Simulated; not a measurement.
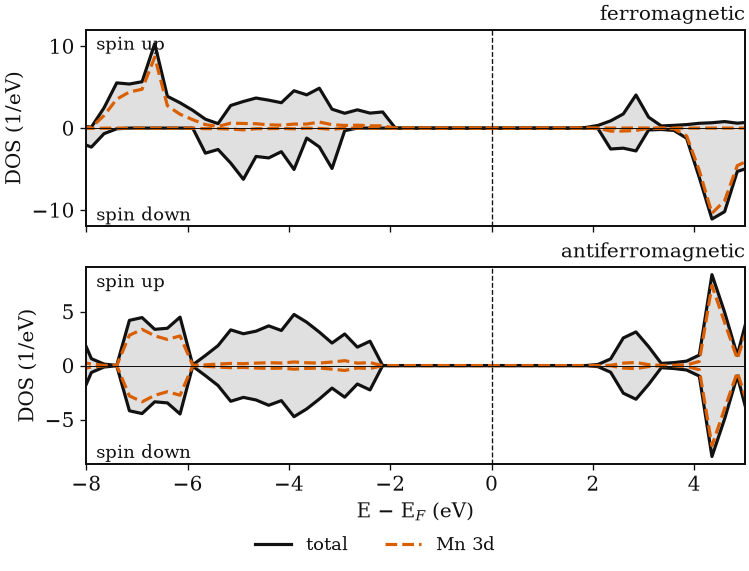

Spin-resolved densities of states of MnCO$_{3}$, space group R-3c, 10 atoms in the cell, in two magnetic states on the same cell (spin down negative; each from its own Fermi level). Method: DFT with PBE, PAW plane waves, Ueff = 6.63 eV on Mn d, spin-polarised, 5×5×5 k mesh, 420 eV cutoff, cold smearing of 0.21 eV.

**How does the magnetic order change the electronic structure?**

Ferromagnetic: net moment 10.0 μB, local moments 10.0 μB in all, gap 3.79 eV; antiferromagnetic: net moment 0.0 μB, local moments 9.8 μB in all, gap 4.32 eV.

**Which of these states is lowest in energy?**

The two lowest lie within 1 meV an atom, the antiferromagnetic one lower, which is too close to call at this level.

The atoms aren't at rest in this cell (largest force 0.5 eV/Å), so the relaxed material can differ.

Of two timed runs behind this (inputs of 10 atoms), the shorter took 45 s of wall time and the longer 96 s, on 2 threads (processor not recorded). The program was a development build.
